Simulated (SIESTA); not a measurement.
# Energy of Si along an even scaling of the cell

System: Si (P6/mmm, 1 atom in the cell).
Method: Kohn-Sham DFT of a periodic cell, PBEsol, PseudoDojo 0.4 standard, converted to PSML, no spin polarisation (SIESTA 5.4.2).

The 7 runs differ only in the geometry, by an even scaling of the cell at fixed fractional positions. The structure derives from a Materials Project entry.

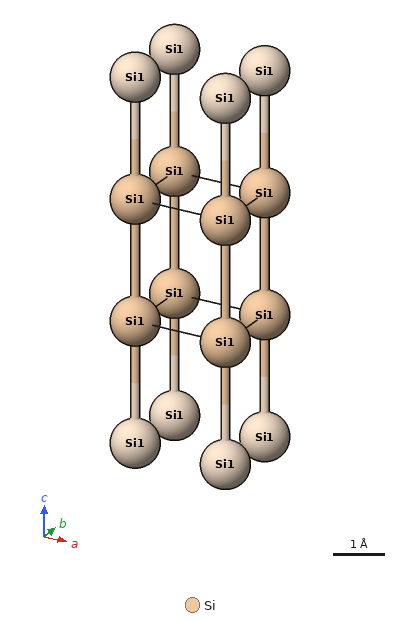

Figure 1. The structure of run 4 (ball-and-stick view of the cell of the calculation, seen slightly off an axis; neighbours outside the cell are drawn fainter; atoms are numbered from 1 in the order of the input). An atom can appear more than once, as a periodic image.

## Input of run 4
```
SystemName                      Si
SystemLabel                     Si
NumberOfSpecies                 1
NumberOfAtoms                   1
%block ChemicalSpeciesLabel
  1  14 Si
%endblock ChemicalSpeciesLabel

LatticeConstant                 1.0 Ang
%block LatticeVectors
     2.6205428149     0.0000000000     0.0000000000
    -1.3102714075     2.2694566494     0.0000000000
     0.0000000000     0.0000000000     2.4663543900
%endblock LatticeVectors
AtomicCoordinatesFormat         Fractional
%block AtomicCoordinatesAndAtomicSpecies
     0.0000000000     0.0000000000     0.0000000000  1  Si
%endblock AtomicCoordinatesAndAtomicSpecies

%block kgrid.MonkhorstPack
   12   0   0  0.0
    0  12   0  0.0
    0   0  11  0.0
%endblock kgrid.MonkhorstPack
XC.Functional                   GGA
XC.Authors                      PBEsol
PAO.BasisSize                   DZP
PAO.EnergyShift                 0.003 Ry
Mesh.Cutoff                     500 Ry
OccupationFunction              FD
ElectronicTemperature           0.05 eV
MaxSCFIterations                120
SCF.MustConverge                false
SCF.Mixer.Method                Pulay
SCF.Mixer.Weight                0.25
SCF.Mixer.History               8
SCF.DM.Tolerance                5.0e-05
SCF.H.Tolerance                 1.0e-03 eV
WriteForces                     true
Charge.Mulliken                 end
```

Command:
```bash
siesta Si.fdf > Si.out 2>&1
```

Lattice vectors (Å) and fractional positions of run 4:
```
   2.620543    0.000000    0.000000
  -1.310271    2.269457    0.000000
   0.000000    0.000000    2.466354
Si  0.000000  0.000000  0.000000
```

Run 2 differs from it as follows:
```diff
-     2.6205428149     0.0000000000     0.0000000000
-    -1.3102714075     2.2694566494     0.0000000000
-     0.0000000000     0.0000000000     2.4663543900
+     2.5851257326     0.0000000000     0.0000000000
+    -1.2925628663     2.2387845564     0.0000000000
+     0.0000000000     0.0000000000     2.4330211905
```

## Results, with one run withheld

```tsv
run	volume per atom (Å³)	free energy per atom, from the lowest run given (meV)	pressure (GPa)
1	13.788	28.99	9.64
2	14.081	?	?
3	14.375	4.86	3.76
4	14.668	0.30	1.30
5	14.961	0.00	−0.92
6	15.255	3.57	−2.92
7	15.548	10.60	−4.69
```

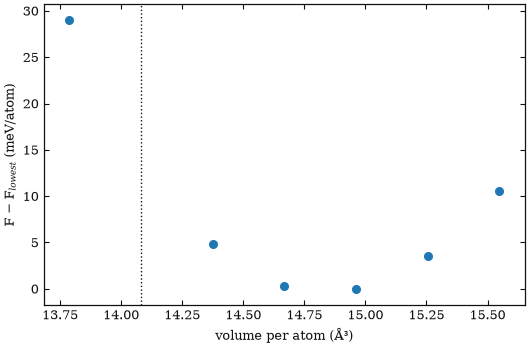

Figure 2. Free energy per atom of the runs given; the dotted line marks run 2.

Fit the runs given and predict run 2.

A cubic polynomial in V^(−2/3) (the Birch–Murnaghan form), fitted to the 6 runs given, misses them by at most 0.01 meV per atom. With x = V^(−2/3) − 0.16629 Å⁻², it reads F = −0.19108 + 553.27 x + 4.2465e+05 x² + 6.4384e+05 x³ (meV per atom). At run 2 it gives 14.27 meV per atom, and the run itself gives 14.22. The slope of the fit gives a pressure −dF/dV of 6.54 GPa there, and the run prints 6.55 GPa. The fit has its minimum at 14.834 Å³ per atom, where V d²F/dV² gives 112 GPa. Cell shape and fractional positions are held, so this is the stiffness under even scaling; the relaxed bulk modulus wasn't computed.

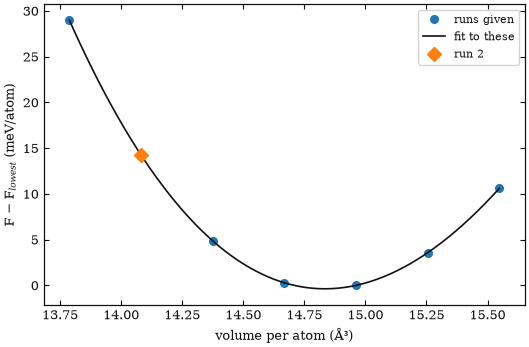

Figure 3. The fit and the withheld run.

## Some lines of the output (run 2)
```
[...]
outcell: Cell volume (Ang**3)        :     14.0812
stepf: Fermi-Dirac step function
siesta: Etot    =      -114.822736
siesta: FreeEng =      -114.825943
        iscf     Eharris(eV)        E_KS(eV)     FreeEng(eV)     dDmax    Ef(eV) dHmax(eV)
siesta: E_KS(eV) =             -114.8247
siesta: E_KS - E_eggbox =      -114.8247
siesta: Etot    =      -114.824746
siesta: FreeEng =      -114.827846
siesta:         Fermi =      -5.774470
siesta: Cell volume =         14.081206 Ang**3
    Orbital volume contribution        =           1.135211 eV
```

Notes: Points of doubt noted for this run: mulliken charges mean little with such far-reaching orbitals. With a small basis of atomic orbitals these values can differ much from converged plane-wave results.

Run times: 7 timed runs behind this (PBEsol single point) took 22 to 28 s of wall time each (median 25 s), on one thread of Arm Neoverse V1. Launch command of the longest: `siesta < Si.fdf > Si.out 2>&1`. The hosts were shared, so the times are rough.
